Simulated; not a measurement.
## Run report: MoSe₂, geometry relaxation (part 1 of 2)

The run: geometry relaxation of MoSe₂ (slab, 3 atoms in the cell). Method and program: DFT PBE+D3(BJ), scalar-relativistic, plane waves, PAW, no spin polarisation.

The structure derives from an entry of the Crystallography Open Database. It belongs to a series of runs on one base structure; here: strain along x -0.020, atoms relaxed.

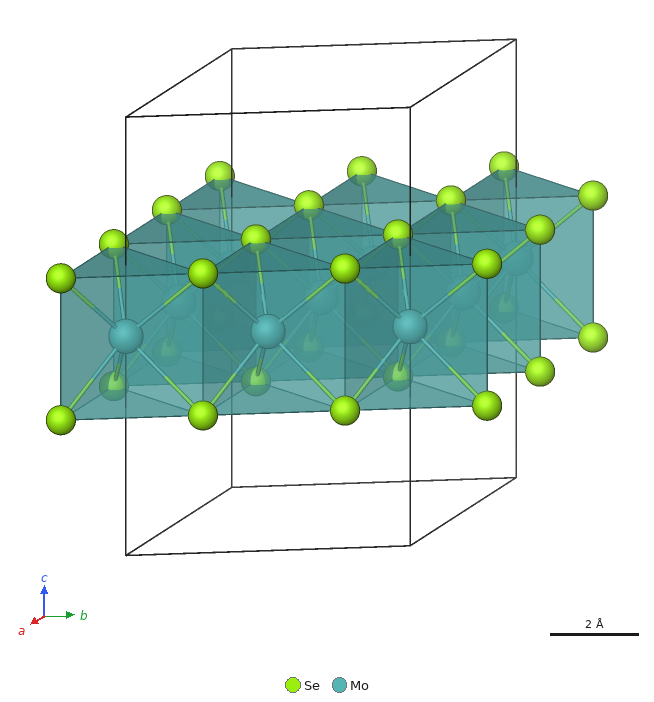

*The structure as given in the input (polyhedral view of the 2 × 2 repeat of the cell, with the vacuum cut short, seen slightly off an axis; polyhedra are completed across the faces of the cell). An atom can appear more than once, as a periodic image.*

## Results in brief

- outcome: converged
- electrons treated: 46
- free energy: −15897.2428 eV
- work function, top face: 4.47 eV
- work function, bottom face: 4.47 eV
- Fermi energy: −4.466 eV
- gap on the k-point mesh: 1.53 eV
- gap on the band path: 1.54 eV
- final volume: 298.82 Å³
- work function (upper face): 4.47 eV
- largest force (length of the vector) at the end: 0.007 eV/Å
- hardware: 4 threads of AMD EPYC (Zen 5), 32 GiB of memory available, shared host
- wall time: 11 s (CPU time 42 s)
- peak memory: 0.85 GiB

## Remarks

The program warns: the SCF threshold is looser than advised for the printed stress; the structure was made exactly symmetric; the exchange-correlation potential is rough where the density is thin.

## Input file
```yaml
crystal:
  lattice:
    - [3.2165687889, 0.0, 0.0]
    - [-1.6082843945, 2.8424798818, 0.0]
    - [0.0, 0.0, 32.6831869131]
  atoms:
    - { symbol: Se, position: [0.3333333333, 0.6666666667, 0.4487373072] }
    - { symbol: Mo, position: [0.0, 0.0, 0.4999882146] }
    - { symbol: Se, position: [0.3333333333, 0.6666666667, 0.5512411454] }
  periodic: [true, true, false]
basis:
  ecutwfc: 420
kpoints:
  mp_grid: { grid: [12, 12, 1] }
  band_path:
    path:
      - [0, 0, 0]
      - [0.5, 0, 0]
      - [0.3333333333333, 0.3333333333333, 0]
      - [0, 0, 0]
    npoints: 8
hamiltonian:
  xc: pbe
  dispersion: d3bj
scf:
  occupations: { method: gaussian, width: 0.02 }
output:
  forces: true
  stress: true
  eigenvalues: true
  write_density: true
  write_potential: true
  elf: true
  volumetric_format: npy
relax:
  adjacent_minimum: "off"
  f_tol: 0.01
  max_steps: 40
```

Command:
```bash
dft run input.yaml --threads 4 --pin off --max-ram 10240MiB --backend cpu --events-out ev --progress --plain --runs-dir out
```

## The program's output
```
Warning: the atoms were moved onto the symmetric positions of the space group found under crystal.symmetry.tolerance 1.0e-5 (fractional; no operation is sought that the atoms, as they stand in a round, miss by more than twice it, and no atom is moved by as much as it), and the run uses the moved positions. Before a round's move an operation carried an atom to 4.41e-5 Å from where it should land, the largest such distance. Atom 1 (counting from 0) moved farthest, by 2.20e-5 Å; the longest move in fractions of the cell, of whichever atom, is 0.06 of the tolerance, in 1 round. To run the atoms as typed, lower crystal.symmetry.tolerance until the operations that they miss are no longer found, or set crystal.symmetry.detect: false (a key that needs symmetry detection or time reversal refuses this as the deck is read). The positions used, in the order of the run's atom list: position: [0.33333333335, 0.6666666667, 0.4487369699666666]; position: [1.850371707924006e-17, 0.0, 0.49998888906666666]; position: [0.33333333335, 0.6666666667, 0.5512408081666667]; The lattice was moved too: crystal.lattice keeps the space group found at crystal.symmetry.tolerance 1.0e-5 only nearly: the operation that it misses by the most changes a squared length by the fraction 3.52e-11. The run uses the lattice that is a stretch of the typed one, with no rotation, onto the one that keeps every operation to a double's rounding (on a very oblique basis the stretch itself rounds by more); the deck's lattice vector that moved farthest moved by 2.87e-11 Å. To run the lattice as typed, set crystal.symmetry.detect: false, as for the atoms. crystal.lattice made exact, in Å and degrees: [[3.2165687889, 2.829020615656826e-11, 0.0], [-1.608284394475, 2.842479881785855, 0.0], [0.0, 0.0, 32.6831869131]]. Pasted over the deck's crystal.lattice, beside positions in fractional coordinates, it runs the same cell (given as lengths and angles, that cell in the form's own orientation, a rigid turn of the misfit's size from the one run here, for which a checkpoint.post_process_only pass over this run's state can be refused: where this run relaxes nothing, give such a pass this deck's own crystal.lattice, as typed; behind a relaxation, as crystal.lattice, the state's own cell, identity.cell in its checkpoint.json), and a matrix so pasted ends this notice, except on a very skew basis of the lattice, where the rounding of the pasted numbers themselves can read as a misfit: the cell is then moved again, and that move is told again. The lattice as run is in this notice's lattice.as_run_ang field (Run.prep()["deck_notices"] in Python, the deck_notice line of an events file, deck_notices of dft run --dry-run=json, or deck_notices in record.json in the deck's checkpoint.write directory).
Warning: output.stress: scf.convergence.dr2_threshold = 1e-7 eV (the SCF's general default) is looser than the 3e-10 eV advised for a printed stress (1e-10 eV for each atom of the cell: 3). What an SCF threshold leaves in a stress goes as its square root, and in the free energy as the threshold itself, and one threshold admits the most on a small cell: of the crystals measured, under no hybrid functional and no lock of the moments, on runs that ended without the residual-converged pass, on stresses that held no estimate of that error, the worst erred by over 100 MPa in a component at 1e-7 eV an atom and by under 5 at 1e-10. Every solve of this run answers to scf.convergence.dr2_threshold, and the tensor of one is reported: a single SCF on the reported geometry and on this run's grids (its basis.xc_grid and basis.ecutrho_ratio typed), with scf.convergence.dr2_threshold at 3e-10 eV or tighter, prints it and tightens no other solve. Else set scf.convergence.dr2_threshold to 3e-10 eV or tighter. The threshold is an SCF's pass mark: one that does not reach it within its budget of iterations ends unconverged, or closes short of it on a stop that the run arms, and scf.convergence.dr2_threshold's page says what that costs each kind of run
Engine: dft, x86_64-unknown-linux-gnu
Pseudopotentials: kind: paw
Pseudopotential: Se, paw, valence charge 16, recommended cutoff 420 eV (normal), Se.paw
Pseudopotential: Mo, paw, valence charge 14, recommended cutoff 420 eV (normal), Mo.paw
Functional definition: PBE
  parameter kappa = 0.804
  parameter beta = 0.06672455060314922
  exchange = pbe_x(kappa = kappa, mu = beta*pi^2/3)
  correlation = pbe_c(beta = beta)
Crystal: 3 atoms, lattice volume = 298.823 Å³
Basis set: ecut = 420 eV, 5957 PW (Γ), exchange–correlation on 48×48×450 points (8 copies of the dense FFT grid, shifted against one another)
Bands: 28, of which v1, the nominal top of the filled ones, is band 23 counted from 1 (22 counted from 0)
Symmetry: 4 space group operations
Space group: Amm2 (ITA 38), of the structure as read, at distance tolerance 6.7e-5 Å
k-points: 43 of 144 (time reversal used)
Non-local potential: Se, projectors of the file, l = 0: 2, l = 1: 2, l = 2: 3, l = 3: 1
Non-local potential: Mo, projectors of the file, l = 0: 3, l = 1: 2, l = 2: 2, l = 3: 1
PAW form: soft (Blöchl's): semilocal exchange-correlation on the pseudo side does not see the compensation charge
PAW one-centre angular grid: Se, 590 points (default); XC on 64 Gauss nodes
PAW one-centre angular grid: Mo, 590 points (default); XC on 64 Gauss nodes
Initial density: superposition of atomic densities (neutral atoms: chi_scale 0, normalization atom), corrected by the library's trained network
Initial wavefunctions: pseudopotential atomic-orbital guess
Functional: x = pbe(κ = 0.804, μ = 0.2195149727645171), c = pbe(β = 0.06672455060314922)
SCF iter   1: F=—  HF=-15897.236664 eV  |F-HF|=—  |Δ(HF+E_count)|=         —  Δρ=2.31e-3  dr2=4.65e-3  ethr=1.77e-3  ⟨swp⟩=15.4  Hψ=8527  notcnv=0
preconditioner: auto → Resta (q_TF=auto, 1.997 Å⁻¹)  ε∞=2.1  [insulator: Δε(μ)=1.576 eV  Ē_g=8.505 eV  σ=0.020 eV  W_gap=1.00  n_scr=20 (ndim 8)  ℏωp=9.1 eV  f_vac=0.780  D(μ)=0.00/eV (n_scr^D=0)  ε∞_Penn≈2.1  vacuum switching on, ρ_ref=5.2e-3 e/Å³]
SCF iter   2: F=—  HF=-15897.237671 eV  |F-HF|=—  |Δ(HF+E_count)|=   1.01e-3  Δρ=1.28e-3  dr2=2.18e-3  ethr=1.01e-5  ⟨swp⟩=4.2  Hψ=3678  notcnv=0  defer=43
SCF iter   3: F=—  HF=-15897.239856 eV  |F-HF|=—  |Δ(HF+E_count)|=   2.18e-3  Δρ=8.14e-4  dr2=3.91e-3  ethr=4.73e-6  ⟨swp⟩=3.0  Hψ=1986  notcnv=0  defer=43
SCF iter   4: F=—  HF=-15897.239897 eV  |F-HF|=—  |Δ(HF+E_count)|=   4.08e-5  Δρ=7.57e-5  dr2=2.52e-5  ethr=4.73e-6  ⟨swp⟩=2.8  Hψ=1826  notcnv=0  defer=43
iter 5 did not close the SCF: its close was put off for the readings that it lacked (scf_convergence_deferred on its scf_iter line)
SCF iter   5: F=-15897.239901 eV  HF=-15897.239900 eV  |F-HF|=6.54e-7  |Δ(HF+E_count)|=   3.58e-6  Δρ=2.22e-5  dr2=7.25e-7  ethr=5.47e-8  ⟨swp⟩=3.5  Hψ=2467  notcnv=0  defer=43
SCF iter   6: F=-15897.239901 eV  HF=-15897.239901 eV  |F-HF|=1.03e-7  |Δ(HF+E_count)|=   5.71e-7  Δρ=3.27e-6  dr2=5.39e-8  ethr=1.58e-9  ⟨swp⟩=24.2  Hψ=14442  notcnv=0
SCF 1 converged in 6 iterations: F = -15897.239901 eV  dr2 = 5.39e-8
  greatest PAW one-centre occupation: 1.000 electrons in one spin orbital (limit 2), on the Se atom at site 0 (counted from 0), in its partial waves of l = 2
relax step   1: F+E_penalty+E_count = -15897.23990079 eV  Δ(F+E_penalty+E_count) = +0.000e0 eV  max|allowed force component| = 1.994e-1 eV/Å  Δτ_max = 0.0000 Å  (6 SCF iters, dr2 threshold 2.50e-6 eV, accepted)
Initial density: handed on by an earlier stage of this run
Initial wavefunctions: those handed on with the density
iter 1 solved again at ethr=9.22e-6 eV; its pass at ethr=3.10e-3 eV (dr2=4.24e-3 eV) is discarded
SCF iter   1: F=—  HF=-15897.241080 eV  |F-HF|=—  |Δ(HF+E_count)|=         —  Δρ=9.10e-4  dr2=3.91e-3  ethr=9.22e-6  ⟨swp⟩=2.9  Hψ=4260  notcnv=0  defer=43
preconditioner: auto → Resta (q_TF=auto, 1.997 Å⁻¹)  ε∞=2.2  [insulator: Δε(μ)=1.474 eV  Ē_g=8.428 eV  σ=0.020 eV  W_gap=1.00  n_scr=20 (ndim 8)  ℏωp=9.1 eV  f_vac=0.779  D(μ)=0.00/eV (n_scr^D=0)  ε∞_Penn≈2.2  vacuum switching on, ρ_ref=5.2e-3 e/Å³]
SCF iter   2: F=—  HF=-15897.241274 eV  |F-HF|=—  |Δ(HF+E_count)|=   1.95e-4  Δρ=8.72e-4  dr2=6.46e-3  ethr=8.50e-6  ⟨swp⟩=3.0  Hψ=2067  notcnv=0  defer=43
SCF iter   3: F=—  HF=-15897.240544 eV  |F-HF|=—  |Δ(HF+E_count)|=   7.30e-4  Δρ=3.35e-4  dr2=3.31e-4  ethr=8.50e-6  ⟨swp⟩=3.0  Hψ=1958  notcnv=0  defer=43
SCF iter   4: F=—  HF=-15897.240368 eV  |F-HF|=—  |Δ(HF+E_count)|=   1.77e-4  Δρ=7.60e-5  dr2=1.39e-5  ethr=7.20e-7  ⟨swp⟩=3.3  Hψ=1960  notcnv=0  defer=43
SCF iter   5: F=-15897.240366 eV  HF=-15897.240367 eV  |F-HF|=1.16e-6  |Δ(HF+E_count)|=   4.08e-7  Δρ=2.18e-5  dr2=2.28e-6  ethr=5.40e-9  ⟨swp⟩=28.0  Hψ=15787  notcnv=0
SCF 2 converged in 5 iterations: F = -15897.240366 eV  dr2 = 2.28e-6
  greatest PAW one-centre occupation: 1.000 electrons in one spin orbital (limit 2), on the Se atom at site 2 (counted from 0), in its partial waves of l = 2
relax step   2: F+E_penalty+E_count = -15897.24036627 eV  Δ(F+E_penalty+E_count) = -4.655e-4 eV  max|allowed force component| = 1.913e-1 eV/Å  Δτ_max = 0.0238 Å  (5 SCF iters, dr2 threshold 2.49e-6 eV, accepted)
SCF iter   1: F=—  HF=-15897.243072 eV  |F-HF|=—  |Δ(HF+E_count)|=         —  Δρ=4.29e-4  dr2=8.62e-4  ethr=2.09e-5  ⟨swp⟩=3.4  Hψ=2584  notcnv=0  defer=43
preconditioner: auto → Resta (q_TF=auto, 1.997 Å⁻¹)  ε∞=2.2  [insulator: Δε(μ)=1.528 eV  Ē_g=8.456 eV  σ=0.020 eV  W_gap=1.00  n_scr=20 (ndim 8)  ℏωp=9.1 eV  f_vac=0.780  D(μ)=0.00/eV (n_scr^D=0)  ε∞_Penn≈2.2  vacuum switching on, ρ_ref=5.2e-3 e/Å³]
SCF iter   2: F=—  HF=-15897.242922 eV  |F-HF|=—  |Δ(HF+E_count)|=   1.50e-4  Δρ=3.99e-4  dr2=1.33e-3  ethr=1.87e-6  ⟨swp⟩=3.3  Hψ=2321  notcnv=0  defer=43
SCF iter   3: F=—  HF=-15897.242771 eV  |F-HF|=—  |Δ(HF+E_count)|=   1.50e-4  Δρ=1.46e-4  dr2=1.05e-4  ethr=1.87e-6  ⟨swp⟩=2.9  Hψ=1823  notcnv=0  defer=43
iter 4 did not close the SCF: its close was put off until two iterations running show no level that it waits for move by more than its bar (scf_convergence_deferred on its scf_iter line)
SCF iter   4: F=-15897.242759 eV  HF=-15897.242758 eV  |F-HF|=2.31e-7  |Δ(HF+E_count)|=   1.31e-5  Δρ=3.31e-5  dr2=2.05e-6  ethr=4.97e-9  ⟨swp⟩=25.6  Hψ=16001  notcnv=0
SCF iter   5: F=-15897.242759 eV  HF=-15897.242759 eV  |F-HF|=1.15e-7  |Δ(HF+E_count)|=   3.72e-7  Δρ=7.30e-6  dr2=1.16e-7  ethr=4.46e-9  ⟨swp⟩=14.5  Hψ=11489  notcnv=0
SCF 3 converged in 5 iterations: F = -15897.242759 eV  dr2 = 1.16e-7
relax step   3: F+E_penalty+E_count = -15897.24275891 eV  Δ(F+E_penalty+E_count) = -2.393e-3 eV  max|allowed force component| = 6.908e-3 eV/Å  Δτ_max = 0.0119 Å  (5 SCF iters, dr2 threshold 2.29e-6 eV, accepted)
iter 1 solved again at ethr=2.55e-10 eV; its pass at ethr=3.10e-3 eV (dr2=1.17e-7 eV) is discarded
SCF iter   1: F=—  HF=-15897.242790 eV  |F-HF|=—  |Δ(HF+E_count)|=         —  Δρ=7.32e-6  dr2=1.17e-7  ethr=2.55e-10  ⟨swp⟩=1.0  Hψ=3440  notcnv=0
preconditioner: auto → Resta (q_TF=auto, 1.997 Å⁻¹)  ε∞=2.2  [insulator: Δε(μ)=1.526 eV  Ē_g=8.459 eV  σ=0.020 eV  W_gap=1.00  n_scr=20 (ndim 8)  ℏωp=9.1 eV  f_vac=0.780  D(μ)=0.00/eV (n_scr^D=0)  ε∞_Penn≈2.2  vacuum switching on, ρ_ref=5.2e-3 e/Å³]
SCF iter   2: F=-15897.242759 eV  HF=-15897.242759 eV  |F-HF|=3.19e-8  |Δ(HF+E_count)|=   3.09e-5  Δρ=4.45e-6  dr2=7.03e-8  ethr=2.17e-10  ⟨swp⟩=15.4  Hψ=11696  notcnv=0
SCF 4 converged in 2 iterations: F = -15897.242759 eV  dr2 = 7.03e-8
  Residual-converged pass: ⟨swp⟩=1.1  Hψ=1381  notcnv=0  max |occ|·‖R‖ = 7.0e-9 eV (tolerance 1.0e-8 eV)  dr2=7.03e-8  dr2_onsite=3.24e-9  max |Δocc| = 0.0e0
relax step   4: F+E_penalty+E_count = -15897.24275890 eV  Δ(F+E_penalty+E_count) = +1.536e-8 eV  max|allowed force component| = 6.902e-3 eV/Å  Δτ_max = 0.0000 Å  (2 SCF iters, accepted)
```

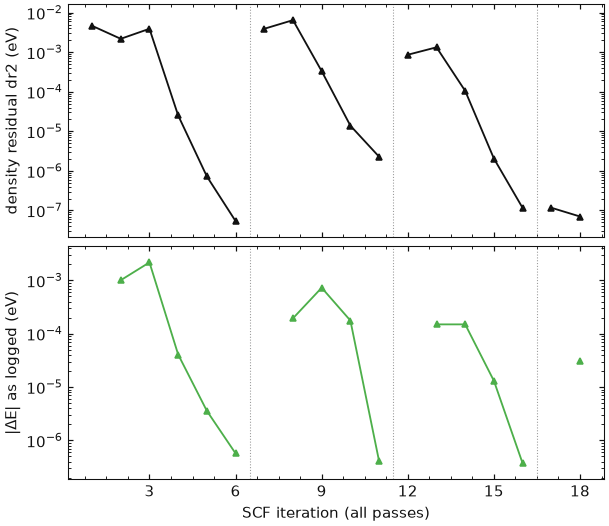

*Convergence of the self-consistent field: density residual dr2 and size of the energy change against the SCF iteration. The dotted lines part the SCF passes of the relaxation: geometry steps, rejected trials and re-solves on a re-selected basis.*

The passes take 6, 5, 5 and 2 iterations.
